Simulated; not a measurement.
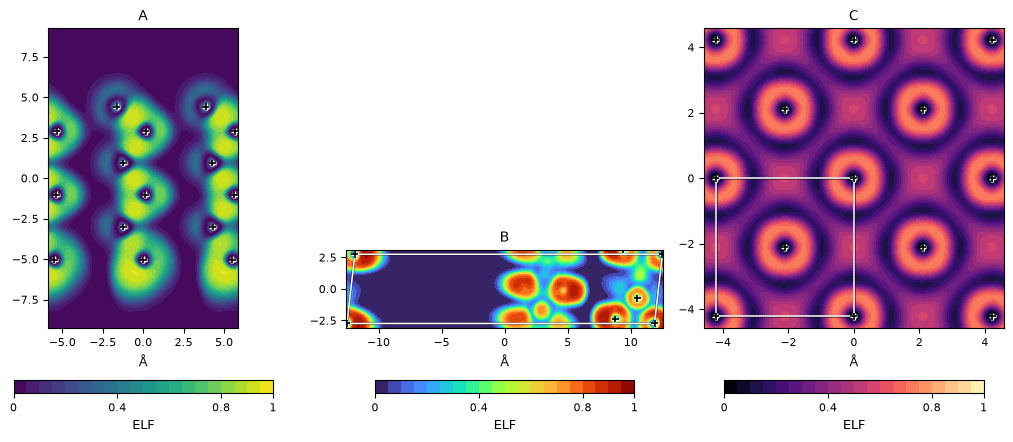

The electron localisation function of 3 systems, each on a plane through atoms (crosses mark nuclei in the plane).

These are results of DFT PBE, scalar-relativistic, plane waves, PAW, not measurements.

System 1: WS$_{2}$, the (111) plane of the conventional cell. Space group P-3m1; a cell that goes back to a database of computed crystals (as listed there, or changed since), not necessarily the ambient phase.

```
CELL_PARAMETERS angstrom
3.18757 0.00000 0.00000
-1.59378 2.76051 0.00000
0.00000 0.00000 24.17075
ATOMIC_POSITIONS crystal
W 0.33333 0.66667 0.65396
W 0.66667 0.33333 0.34604
S 0.33333 0.66667 0.28104
S 0.66667 0.33333 0.58896
S 0.33333 0.66667 0.41104
S 0.66667 0.33333 0.71896
```

System 2: AlP (slab), the (100) plane of the calculation cell, a cut from vacuum to vacuum. 

```yaml
crystal:
  lattice:
    - [3.89390, 0.00000, 0.00000]
    - [0.00000, 5.50680, 0.00000]
    - [0.00000, 0.00000, 24.73474]
  atoms:
    - { symbol: Al, position: [0.50000, 0.44263, 0.32181] }
    - { symbol: P, position: [0.00000, 0.24106, 0.29568] }
    - { symbol: Al, position: [0.00000, 0.01892, 0.37802] }
    - { symbol: P, position: [0.50000, 0.76850, 0.38281] }
    - { symbol: Al, position: [0.50000, 0.51569, 0.46210] }
    - { symbol: P, position: [0.00000, 0.26320, 0.45911] }
    - { symbol: Al, position: [0.00000, 0.01569, 0.53790] }
    - { symbol: P, position: [0.50000, 0.76320, 0.54090] }
    - { symbol: Al, position: [0.50000, 0.51892, 0.62198] }
    - { symbol: P, position: [0.00000, 0.26850, 0.61719] }
    - { symbol: Al, position: [0.00000, 0.94263, 0.67819] }
    - { symbol: P, position: [0.50000, 0.74106, 0.70432] }
```

System 3: Ta, the (100) plane of the conventional cell. Space group Fm-3m; computed without spin polarisation.

```cif
data_structure
_symmetry_space_group_name_H-M 'P 1'
_symmetry_Int_Tables_number 1
_cell_length_a 4.2230
_cell_length_b 4.2230
_cell_length_c 4.2230
_cell_angle_alpha 90.000
_cell_angle_beta 90.000
_cell_angle_gamma 90.000
_cell_volume 75.31
loop_
_atom_site_label
_atom_site_type_symbol
_atom_site_fract_x
_atom_site_fract_y
_atom_site_fract_z
_atom_site_occupancy
Ta1 Ta 0.00000 0.00000 0.00000 1
Ta2 Ta 0.50000 0.50000 0.00000 1
Ta3 Ta 0.50000 0.00000 0.50000 1
Ta4 Ta 0.00000 0.50000 0.50000 1
```

Match each panel to its system.

Panel A is system 2, AlP: the plane holds P and Al. Al–P (2.34 Å): the ELF peaks at about 0.95 between the atoms (a covalent bond). Panel B is system 1, WS$_{2}$: the plane holds W and S. W–S (2.42 Å): the ELF peaks at about 0.85 in the valence shell of S, 0.8 Å from its nucleus, and is about 0.50 at the midpoint. Panel C is system 3, Ta: the plane holds Ta. Ta–Ta (2.99 Å): the ELF is about 0.30 at the midpoint.

Wall-clock times: PBE cell relaxation (2 runs), 11 to 84 s each; PBE relaxation (12 atoms), 85 s. They ran on one thread of Arm Neoverse V1 or Intel Xeon 6975P-C (Granite Rapids). Launch command: `dft run input.yaml --threads 1 --pin off --max-ram 2560MiB --backend cpu --events-out ev --progress --plain --runs-dir out`. This isn't a like-for-like benchmark. The hosts were shared, so the times are rough. The program was a development build.
